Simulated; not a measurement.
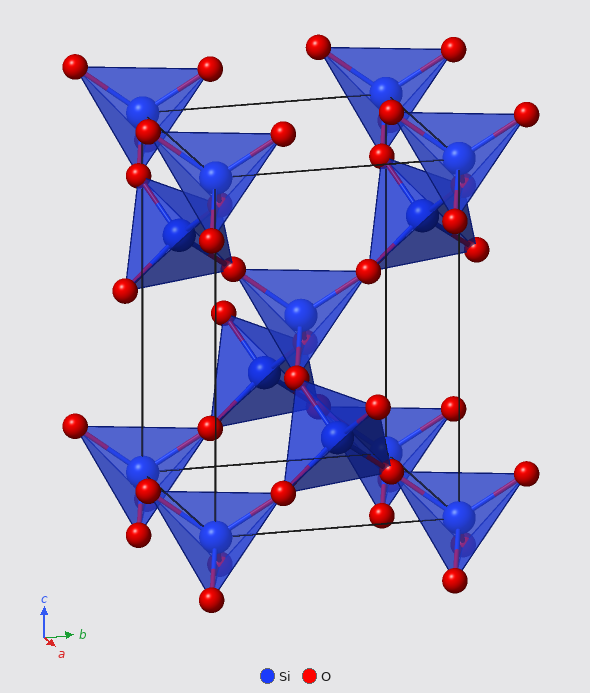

Figure: polyhedral view slightly off an axis. The edges of the conventional unit cell are marked. Some neighbours outside the box are added.

SiO$_{2}$, space group I-42d (No. 122), a = 5.027 Å, b = 5.027 Å, c = 7.379 Å, α = 90.00°, β = 90.00°, γ = 90.00°. The initial geometry was a structure as deposited in the Crystallography Open Database. Earlier steps of the study may have refined or changed the cell and positions. The program was used for an electronic-structure calculation on it.

This one geometry was computed with an electronic-structure code (DFT, plane waves, PAW) at three levels of theory: PBEsol, r2SCAN and PBE.

> Which level gives the highest pressure at this volume, and what does that say about its equilibrium volume?

Highest: PBE (0.0 GPa), which points to the largest equilibrium volume. Lowest, with the smallest volume: r2SCAN (-4.3 GPa). Levels within 0.5 GPa of each other can't be told apart.

> How does the band gap change with the level of theory?

PBEsol: a gap of 5.71 eV, direct; PBE: a gap of 5.73 eV, direct; r2SCAN: a gap of 6.37 eV, direct.

> Collect the results in a table.

| level | cutoff (eV) | k-mesh of the run's cell | gap (eV) | pressure (GPa) |
| --- | --- | --- | --- | --- |
| PBEsol | 420 | 6×6×6 | 5.71 | -2.1 |
| r2SCAN | 500 | 6×6×6 | 6.37 | -4.3 |
| PBE | 420 | 6×6×6 | 5.73 | 0.0 |

Gaps are taken on the k-mesh or band path of each run.

Wall times with 6 atoms in the input: PBEsol single point, 1.9 min; PBE single point, 2 min; r2SCAN single point, 2.7 min. They ran on one thread of Arm Neoverse V1. Launch command: `dft run input.yaml --threads 1 --pin off --max-ram 2560MiB --backend cpu --events-out ev --progress --plain --runs-dir out`. The times give a sense of scale, and aren't a controlled comparison. The hosts were shared, and the program was a development build.
